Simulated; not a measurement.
System: Mg$_{15}$CuO$_{16}$ (cell charge +1, with a compensating background) (cell with a defect).

Input file:

```
crystal:
  lattice:
    - [-4.2535896556, 4.2535896556, -4.2535896556]
    - [-4.2535896556, -4.2535896556, 4.2535896556]
    - [4.2535896556, 4.2535896556, 4.2535896556]
  atoms:
    - { symbol: Cu, position: [0.75, 0.75, 0.5], spin: 4.0 }
    - { symbol: Mg, position: [0.4996053398, 0.0003946602, 0.5] }
    - { symbol: Mg, position: [0.4996053398, 0.75, 0.7503946602] }
    - { symbol: Mg, position: [0.25, 0.25, 0.5] }
    - { symbol: Mg, position: [0.2507893205, 0.0003946602, 0.7503946602] }
    - { symbol: Mg, position: [0.25, 0.75, 0.0] }
    - { symbol: Mg, position: [0.0003946602, 0.4996053398, 0.5] }
    - { symbol: Mg, position: [0.0003946602, 0.2507893205, 0.7503946602] }
    - { symbol: Mg, position: [0.0003946602, 0.0003946602, 0.0007893205] }
    - { symbol: Mg, position: [0.0003946602, 0.75, 0.2496053398] }
    - { symbol: Mg, position: [0.75, 0.4996053398, 0.7503946602] }
    - { symbol: Mg, position: [0.75, 0.25, 0.0] }
    - { symbol: Mg, position: [0.75, 0.0003946602, 0.2496053398] }
    - { symbol: Mg, position: [0.4996053398, 0.4996053398, -0.0007893205] }
    - { symbol: Mg, position: [0.4996053398, 0.2492106795, 0.2496053398] }
    - { symbol: Mg, position: [0.2492106795, 0.4996053398, 0.2496053398] }
    - { symbol: O, position: [-0.0054590653, -0.0054590653, 0.5] }
    - { symbol: O, position: [0.75, 0.25, 0.5] }
    - { symbol: O, position: [0.75, -0.0054590653, 0.7445409347] }
    - { symbol: O, position: [0.5054590653, 0.5054590653, 0.5] }
    - { symbol: O, position: [0.5, 0.25, 0.75] }
    - { symbol: O, position: [0.5, 0.0, 0.0] }
    - { symbol: O, position: [0.25, 0.75, 0.5] }
    - { symbol: O, position: [0.25, 0.5, 0.75] }
    - { symbol: O, position: [0.25, 0.25, 0.0] }
    - { symbol: O, position: [0.25, 0.0, 0.25] }
    - { symbol: O, position: [-0.0054590653, 0.75, 0.7445409347] }
    - { symbol: O, position: [0.0, 0.5, 0.0] }
    - { symbol: O, position: [0.0, 0.25, 0.25] }
    - { symbol: O, position: [0.75, 0.75, 0.0] }
    - { symbol: O, position: [0.75, 0.5054590653, 0.2554590653] }
    - { symbol: O, position: [0.5054590653, 0.75, 0.2554590653] }
  host:
    lattice:
      - [0.0, 2.1267948278, 2.1267948278]
      - [2.1267948278, 0.0, 2.1267948278]
      - [2.1267948278, 2.1267948278, 0.0]
    atoms:
      - { symbol: Mg, position: [0.0, 0.0, 0.0] }
      - { symbol: O, position: [0.5, 0.5, 0.5] }
total_charge: 1
basis:
  ecutwfc: 420
  xc_grid: 2
kpoints:
  mp_grid: { grid: [2, 2, 2], shift: [0.5, 0.5, 0.5] }
hamiltonian:
  xc: pbe
scf:
  occupations: { method: gaussian, width: 0.01 }
output:
  forces: true
  stress: false
  eigenvalues: true
  populations: true
  charged_corrections:
    defect_position: [0.75, 0.75, 0.5]
    epsilon: [[11.1915, 0.0, 0.0], [0.0, 11.1915, 0.0], [0.0, 0.0, 11.1915]]
  write_density: true
  write_potential: true
  elf: true
  volumetric_format: npy
magnetization:
  spin_polarized: true
relax:
  adjacent_minimum: "off"
  f_tol: 0.025
  max_steps: 45
```

Launched as:

```sh
dft run input.yaml --threads 4 --pin off --max-ram 10240MiB --backend cpu --events-out ev --progress --plain --runs-dir out
```

Spin-polarised.

Theory: DFT PBE, scalar-relativistic, plane waves, PAW.

**Predict the valence pseudo-density, electron localisation function and spin density between the atoms.**

Cu–O (2.08 Å): the density is about 0.48 e/Å³ at the midpoint; the ELF peaks at about 0.80 in the valence shell of O, 0.6 Å from its nucleus, and is about 0.20 at the midpoint: no localised pair shows between them.
Mg–O (2.13 Å): ρ is about 0.32 e/Å³ halfway; the ELF peaks at about 0.85 in the valence shell of O, 0.6 Å from its nucleus, and is about 0.35 at the midpoint; an ionic contact with no shared pair.
Mg–O (2.17 Å): ρ is about 0.27 e/Å³ halfway; the ELF peaks at about 0.80 in the valence shell of O, 0.6 Å from its nucleus, and is about 0.25 at the midpoint: a largely ionic contact.
The spin density sits on Cu: +0.9 μB in one cell of 32 atoms, with smaller moments on other sites: O (up to +0.15 μB): with much of the spin spread outside that site. The cell of the calculation (32 atoms) carries 2.0 μB of net spin moment.

**Metal or insulator at this level of theory?**

It is gapped, with a Kohn–Sham gap of 0.84 eV on the k-point mesh, an upper bound to the gap of this method.

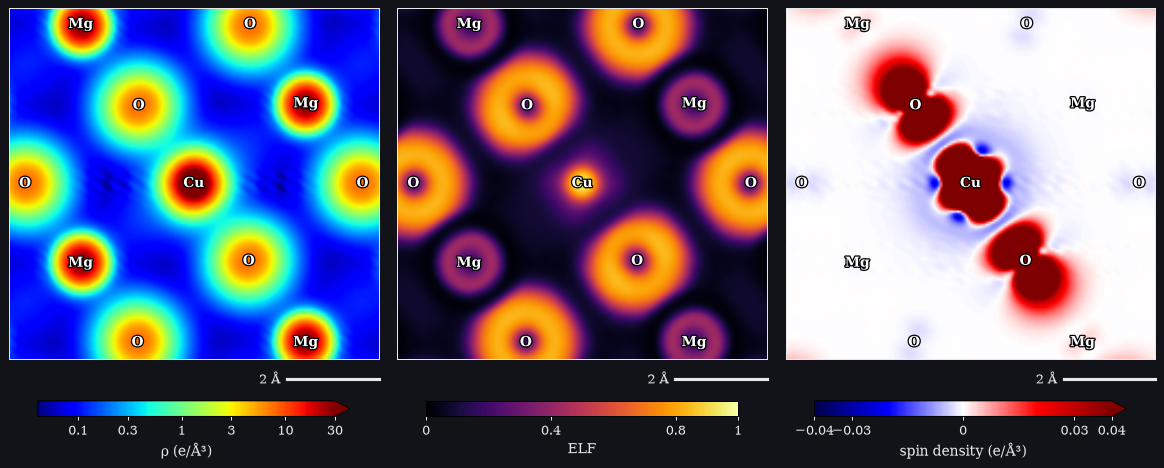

Computed valence pseudo-density, electron localisation function and spin density on the (101̄) plane of the calculation cell, in this order. 

In a PAW calculation such maps are meaningful between the atoms, not at the nuclei.

Time and hardware: a run of the PBE relaxation behind this (32 atoms in its input) took 30 s on 4 threads of Arm Neoverse N1, with a peak memory of 1.1 GiB. The machine was shared, so the time is rough. The program was a development build.
